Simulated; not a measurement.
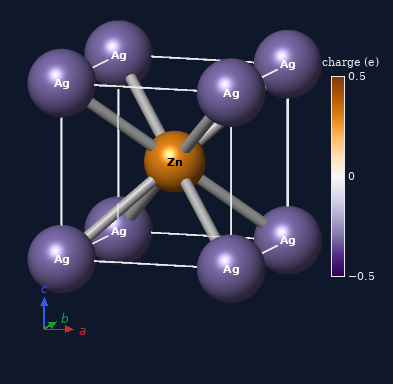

This ball-and-stick model is shown slightly off an axis. Lines trace the edges of the simulation cell. The atoms of this ZnAg cell are coloured by their Bader charge.

The calculation used DFT, PAW plane waves, PBE, with a plane-wave cutoff of 420 eV, an 11×11×11 grid in reciprocal space, Fermi-Dirac smearing of 0.1 eV, no spin polarisation.

**Give the charges by element.**

Most positive: Zn; most negative: Ag. Charges: about Zn +0.3 e; Ag -0.3 e.

Shown is a structure as deposited in the Crystallography Open Database, scaled to 95.6 % of the listed volume, as it stood before any relaxation. It went into a calculation with the program.

At this level of theory the cell isn't at rest (compressed, at 8 GPa), so its distances can differ from those at equilibrium, the more so the softer the solid.

The run behind this (2 atoms in its input) took 13 s on one thread (processor not recorded). The program was a development build.
